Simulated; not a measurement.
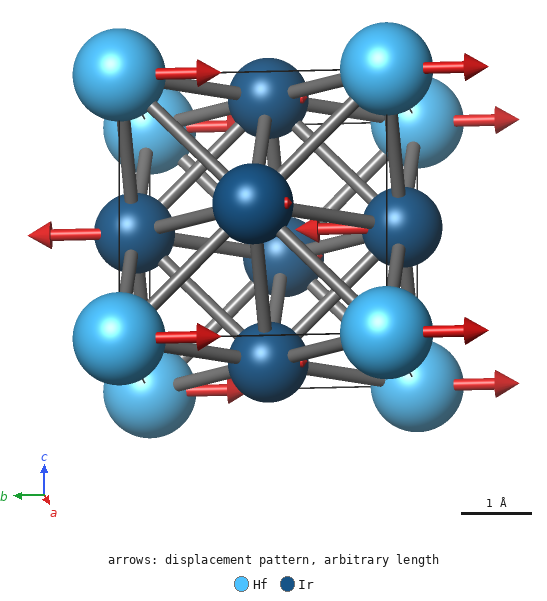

The lowest optical mode of a crystal of HfIr₃ at 0.98 times its rest volume, space group Pm-3m (No. 221), at the zone centre. Displacements are drawn as red arrows; their common scale and sign are arbitrary. Style: ball-and-stick. Shown: the cell of the calculation, from a free direction.

Theory: DFT PBEsol, scalar-relativistic, plane waves, PAW. Settings: plane-wave cutoff 420 eV; k-point mesh 12 × 12 × 12; occupations fermi dirac; smearing width 0.15 eV; no spin polarisation.

The frequencies depend somewhat on the k-mesh and the smearing.

Is this crystal at a minimum with respect to the drawn distortion?

Answer. Yes: this softest mode has a real frequency, and so have all others here. That speaks for this wave vector alone: the rest of the zone isn't judged here. This is the T₁u mode (triply degenerate; one member of the set is drawn) at 17.4 meV, the lowest optical level, infrared-active by symmetry. All motion is along b; the kinetic energy is shared as Ir 59 %, Hf 41 %. In this calculation the crystal has no gap, so free carriers would screen its infrared response.

Cost: a run of the PBEsol phonon calculation behind this took 15 min of wall time on one thread of Arm Neoverse V1, with a peak memory of 2.1 GiB. Launch command: `dft run input.yaml --threads 1 --pin off --max-ram 3072MiB --backend cpu --events-out ev --progress --plain --runs-dir out`. The host was shared, so the time is rough. The program was a development build.
